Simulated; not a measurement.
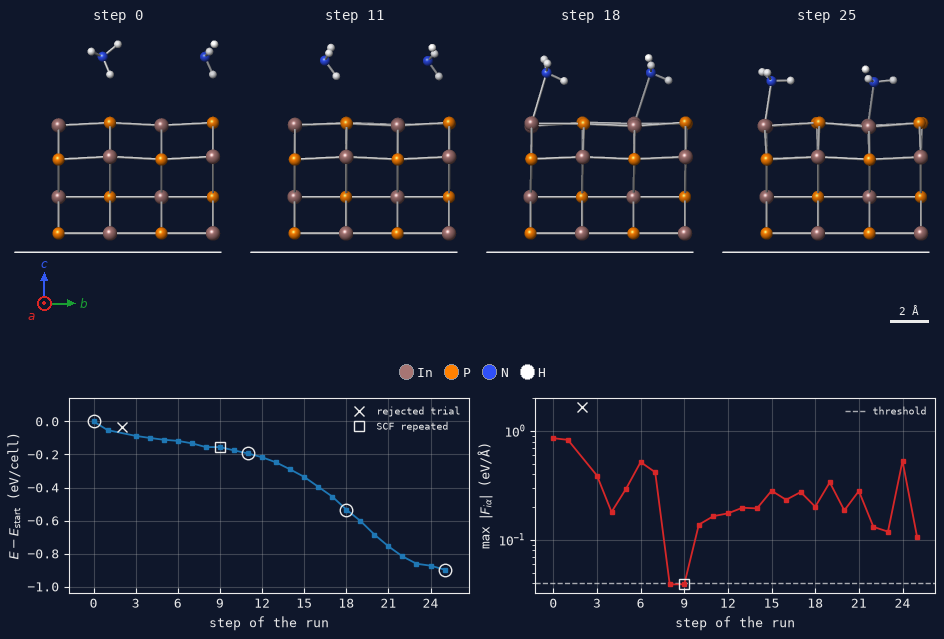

Frames of a constrained relaxation of a slab of composition In$_{8}$P$_{8}$H$_{3}$N (cut from the Fm-3m phase), marked on the history of the run. A ball-and-stick model of the cell of the calculation, outlined in the plane, without the vacuum (origin shifted), seen along the a axis.

Case: 2 NH3 a cell, upright, over a top P site. The slab is the (1 1 0) face of InP with NH3 on it. 16 atoms are held fixed.

Computed with DFT PBE+D3(BJ), scalar-relativistic, plane waves, PAW. Set-up: plane-wave cutoff 420 eV; k-point mesh 3 × 2 × 1; occupations gaussian; smearing width 0.1 eV; no spin polarisation; dipole correction; atoms relaxed in a fixed cell; force threshold 0.04 eV/Å; at most 100 steps.

Describe the path.

Answer. The run was cut off at its time limit before the relaxation converged, so the last structure is only a point on the way. An H atom moves most: 3.73 Å at 67° to the normal (−c side). By element the largest moves are H 3.73 Å, N 2.52 Å, In 0.11 Å, P 0.10 Å. The lattice vectors keep their values. Among the contacts that change: In–N 4.344 → 2.411 Å, In–N 4.323 → 2.432 Å, In–P 2.738 → 2.915 Å, In–P 2.738 → 2.876 Å. New near contacts form, among them: In–N (4.32 → 2.43 Å), In–N (4.34 → 2.41 Å). Among the angles between lasting bonds that change: P–In–P 174.2° → 169.8°, In–P–In 87.9° → 92.1°, P–In–P 92.0° → 96.1°. After 23 accepted moves (25 points after the start) the energy has fallen by 0.897 eV per cell of the calculation. Largest force component left free by the constraints: 0.86 eV/Å at the start, 0.11 eV/Å at the end. The line search rejected the trial step at point 2 of the run, counted from 0. 1 step only repeated the SCF at the same geometry. The forces were under the threshold at step 8 (counted from 0), but the run went on from there. From step 0 to 11: an H atom moves most (1.34 Å), energy −0.194 eV per cell of the calculation. From step 11 to 18: an H atom moves most (1.36 Å), energy −0.339 eV per cell of the calculation. From step 18 to 25: an H atom moves most (1.24 Å), energy −0.364 eV per cell of the calculation.

| step | E − E(0), meV/atom | largest force component, eV/Å | note |
| --- | --- | --- | --- |
| 0 | 0.00 | 0.8580 |  |
| 1 | -1.31 | 0.8285 |  |
| 2 | -0.77 | 1.6725 | rejected |
| 3 | -2.18 | 0.3893 |  |
| 4 | -2.49 | 0.1803 |  |
| 5 | -2.77 | 0.2948 |  |
| 6 | -2.94 | 0.5178 |  |
| 7 | -3.31 | 0.4178 |  |
| 8 | -3.88 | 0.0389 |  |
| 9 | -3.88 | 0.0391 | same geometry, SCF repeated |
| 10 | -4.37 | 0.1379 |  |
| 11 | -4.84 | 0.1651 |  |
| 12 | -5.41 | 0.1751 |  |
| 13 | -6.19 | 0.1972 |  |
| 14 | -7.25 | 0.1945 |  |
| 15 | -8.38 | 0.2826 |  |
| 16 | -9.88 | 0.2332 |  |
| 17 | -11.37 | 0.2748 |  |
| 18 | -13.33 | 0.2013 |  |
| 19 | -15.04 | 0.3375 |  |
| 20 | -17.11 | 0.1863 |  |
| 21 | -18.89 | 0.2810 |  |
| 22 | -20.42 | 0.1316 |  |
| 23 | -21.53 | 0.1190 |  |
| 24 | -21.82 | 0.5299 |  |
| 25 | -22.42 | 0.1068 |  |

Limits of the set-up: the periodic images lie only 7.7 Å apart, so the values are limited by the cell's size.

Cost: the PBE+D3(BJ) relaxation behind this (40 atoms in its input) was stopped at its time limit after 53 min of wall time on 4 threads of Intel Xeon at 2.5 GHz (Skylake/Cascade Lake), with a peak memory of 5.8 GiB. The command was `dft run input.yaml --threads 4 --pin off --max-ram 10240MiB --backend cpu --events-out ev --progress --plain --runs-dir out`. The host was shared, and the program was a development build.
